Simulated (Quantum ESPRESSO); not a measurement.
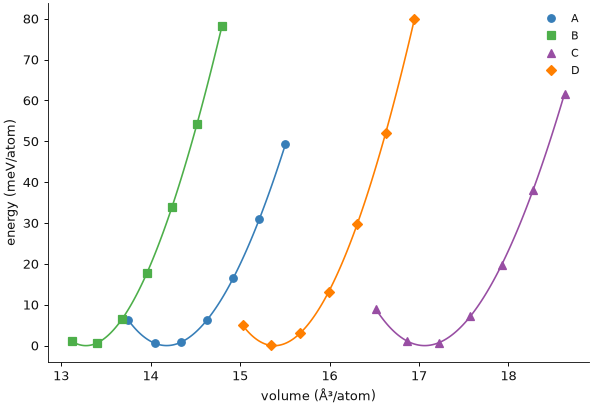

Plotted: energy against volume, with one curve for each compound, for CuPd, TaTi, TiMo and TiSi (all in space group Cmmm (No. 65)). The labels are replaced by letters.

How it was computed, with Quantum ESPRESSO 7.5: plane-wave DFT, no spin polarisation; energies at scaled volumes of the given cell, shape and fractions fixed, counted from the fit's minimum, third-order Birch-Murnaghan fit. Level: PBEsol.

occupations Fermi–Dirac; smearing width 0.05 eV; potentials GBRV 1.5 PBEsol.

> Which letter stands for which compound?

A: TiSi; B: CuPd; C: TaTi; D: TiMo.

Keep in mind: the atomic fractions, and in a volume scan the shape, are frozen while scaling, which makes layered, chain and framework solids too stiff.

Timing: 4 timed runs behind this (PBEsol equation of state; inputs of 2 atoms) took 82 s to 3.6 min of wall time each, on 2 MPI ranks of various AMD EPYC and Arm Neoverse processors. The hosts were shared, so the times are rough.
